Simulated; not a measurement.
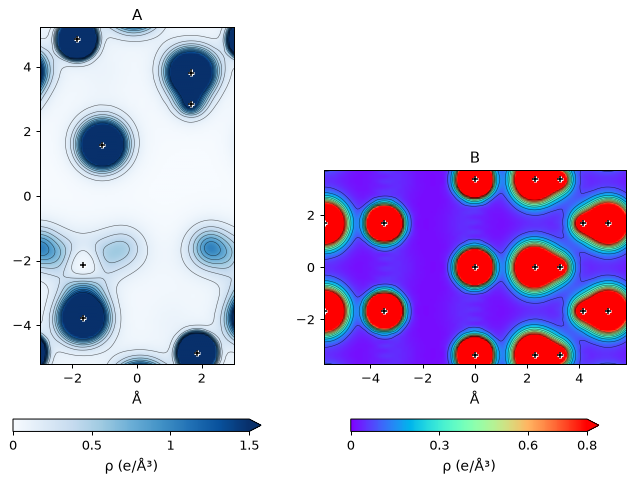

The valence electron density of 2 systems, each on a plane through atoms (crosses mark nuclei in the plane).

These are results of DFT PBEsol, scalar-relativistic, plane waves, PAW, not measurements.

System 1: Mg3Si4H2O12, the (010) plane of the conventional cell. Space group P-1.

```xyz
21
Lattice="5.3067 0.0028 0.0413 2.6484 4.5987 0.0363 1.5023 0.1109 9.7376" Properties=species:S:1:pos:R:3 pbc="T T T"
Mg    0.0000    0.0000    0.0000
Mg    2.6502    1.5348    0.0260
Mg    6.8072    3.1776    9.7892
Si    4.3959    4.5878    2.7740
Si    5.0615    0.1246    7.0412
Si    4.3979    1.5237    2.7637
Si    5.0595    3.1887    7.0515
H     7.0609    3.0701    2.0821
H     2.3966    1.6424    7.7331
O     4.4092    1.5306    1.1344
O     5.0482    3.1818    8.6808
O     7.0651    3.0663    1.1117
O     2.3924    1.6461    8.7035
O     4.4101    4.5930    1.1447
O     5.0473    0.1195    8.6705
O     5.6720    0.6695    3.3255
O     3.7854    4.0429    6.4897
O     3.0193    0.8391    3.3099
O     6.4382    3.8733    6.5053
O     4.4913    3.0539    3.3280
O     4.9661    1.6585    6.4872
```

System 2: NaHO, the (100) plane of the conventional cell. Space group Cmcm; a structure from a database of computed crystals, not necessarily the ambient phase.

```cif
data_structure
_symmetry_space_group_name_H-M 'P 1'
_symmetry_Int_Tables_number 1
_cell_length_a 3.4045
_cell_length_b 10.8886
_cell_length_c 3.3711
_cell_angle_alpha 90.000
_cell_angle_beta 90.000
_cell_angle_gamma 90.000
_cell_volume 124.97
loop_
_atom_site_label
_atom_site_type_symbol
_atom_site_fract_x
_atom_site_fract_y
_atom_site_fract_z
_atom_site_occupancy
Na1 Na 0.00000 0.65945 0.75000 1
Na2 Na 0.50000 0.15945 0.75000 1
Na3 Na 0.00000 0.34055 0.25000 1
Na4 Na 0.50000 0.84055 0.25000 1
H1 H 0.00000 0.96023 0.75000 1
H2 H 0.50000 0.46023 0.75000 1
H3 H 0.00000 0.03977 0.25000 1
H4 H 0.50000 0.53977 0.25000 1
O1 O 0.00000 0.12925 0.25000 1
O2 O 0.50000 0.62925 0.25000 1
O3 O 0.00000 0.87075 0.75000 1
O4 O 0.50000 0.37075 0.75000 1
```

> Match each panel to its system.

Panel A is system 1, Mg3Si4H2O12: the plane holds Mg, Si, H and O. O–H (0.97 Å): the density is about 3.7 e/Å³ at the midpoint. Panel B is system 2, NaHO: the plane holds Na, H and O. O–H (0.97 Å): the density is about 3.6 e/Å³ at the midpoint.

Run times: of two timed runs behind this (PBEsol cell relaxation; inputs of 6 to 21 atoms), the shorter took 27 s of wall time and the longer 4.9 min, on 2 to 8 threads of Arm Neoverse V1. Launch command of the longer: `dft run input.yaml --threads 8 --pin off --max-ram 22528MiB --backend cpu --events-out ev --progress --plain --runs-dir out`. The hosts were shared, so the times are rough. The program was a development build.
